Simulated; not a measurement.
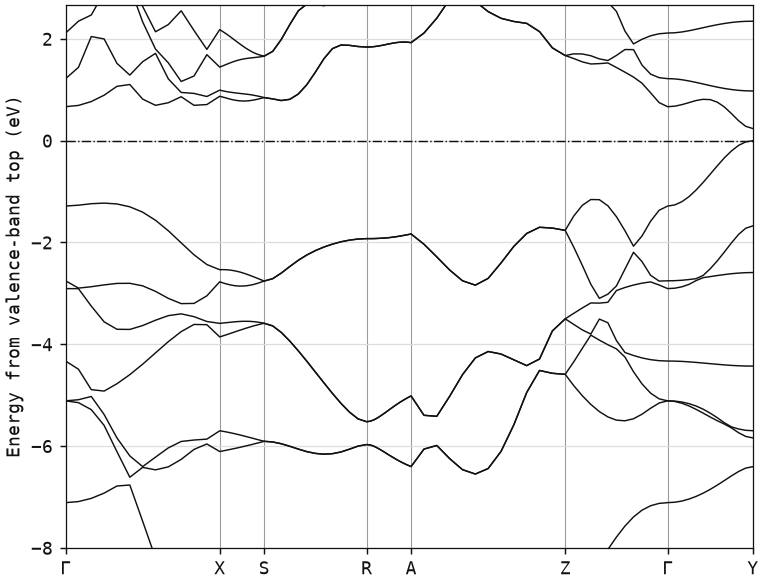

Band structure. Energies are counted from the top of the valence band. The path runs straight from each named point to the next.

System: P, space group Cmce (No. 64), 4 atoms in the primitive cell; a = 5.71 Å, b = 5.71 Å, c = 4.54 Å, α = 90.00°, β = 90.00°, γ = 146.44°.

Level of theory: r2SCAN, all-electron LAPW, no spin polarisation, no spin-orbit coupling, 8×8×6 k mesh.

> Is there a gap? Give its size, its kind and where the band edges lie.

A semiconductor. The gap along this path is 0.24 eV and direct: both edges lie at Y.

> What are the direct gaps at Γ, Z and X?

The direct gaps are 1.95 eV at Γ, 3.43 eV at Z and 3.41 eV at X.

> How many bands meet at the valence-band top?

The top valence level at Y is a single band, not degenerate (spin aside).

LDA, GGA and most meta-GGA functionals understate gaps. In reduced coordinates of the cell that was run, X is (0.273, 0.273, 0), S is (0, 0.5, 0), R is (0, 0.5, 0.5), A is (0.273, 0.273, 0.5), Z is (0, 0, 0.5) and Y is (−0.5, 0.5, 0).

Time and hardware: a run of the r2SCAN band structure behind this (4 atoms in its input) needed 26 s (wall time) on 2 threads of Intel Xeon Platinum 8259CL (Skylake/Cascade Lake), with a peak memory of 0.53 GiB. The host was shared, so the time is rough. The program was a development build.
